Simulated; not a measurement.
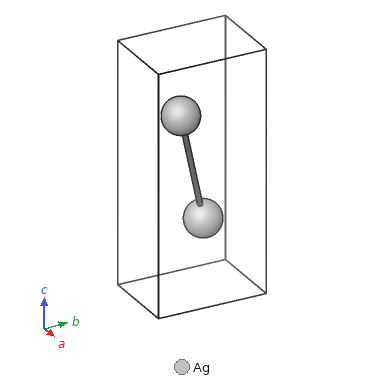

System: Ag, space group P6_3/mmc (No. 194). The picture shows the cell.

The given structure:
```yaml
crystal:
  lattice:
    - [2.93459, 0.00000, 0.00000]
    - [-1.46730, 2.54143, 0.00000]
    - [0.00000, 0.00000, 4.79791]
  atoms:
    - { symbol: Ag, position: [0.33333, 0.66667, 0.25000] }
    - { symbol: Ag, position: [0.66667, 0.33333, 0.75000] }
```

Calculation: energy, stress and cell of a relaxed crystal along a series of strains, atoms and what the cell freedom names relaxed within the symmetry; plane waves with PAW datasets, Γ-centred k mesh; energies extrapolated to zero smearing. Level: PBE, no spin polarisation.

| setting | value |
| --- | --- |
| wave cutoff | 420 eV |
| k mesh | 24×24×12 |
| occupations | Gaussian |
| smearing width | 0.1 eV |
| strain kind | biaxial in the ab plane |
| cell freedom | length and tilt of c free |

What does the calculation give for the energy change and volume change against strain? The strain takes the values −3, −2, −1, 0, 1, 2, 3 %.

The energy rises on both sides of the starting structure, which is therefore the lowest of these points. The energy change is 16.75 meV/atom at strain −3 % and 16.10 meV/atom at 3 %; the lowest computed point is at strain 0 % (0.00 meV/atom). The volume change rises from −3.47 % at strain −3 % to 3.64 % at 3 %. The solid is metallic at every point.

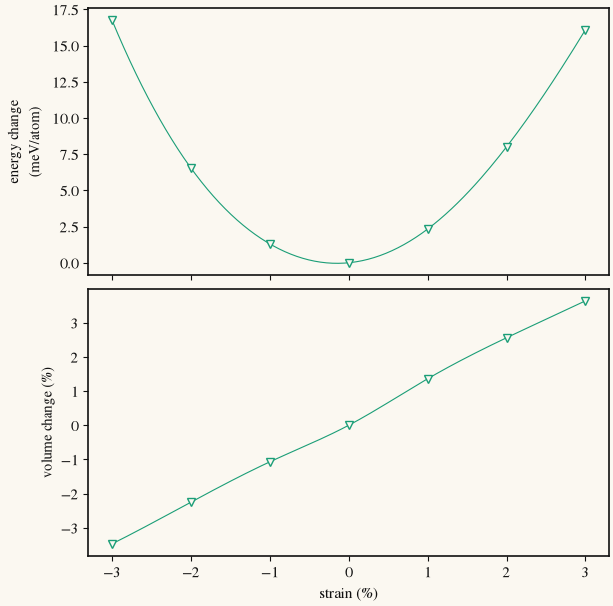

Caveats: given cell holds a small stress on this mesh.

Wall time of the runs with 2 atoms in the input: PBE single point, 10 s; PBE cell relaxation (6 runs), 32 to 53 s each. They ran on one thread of Intel Xeon 6975P-C (Granite Rapids). Launch command: `dft run input.yaml --threads 1 --pin off --max-ram 2560MiB --backend cpu --events-out ev --progress --plain --runs-dir out`. Each time covers all that its run computed. The hosts were shared, so the times are rough. The program was a development build.
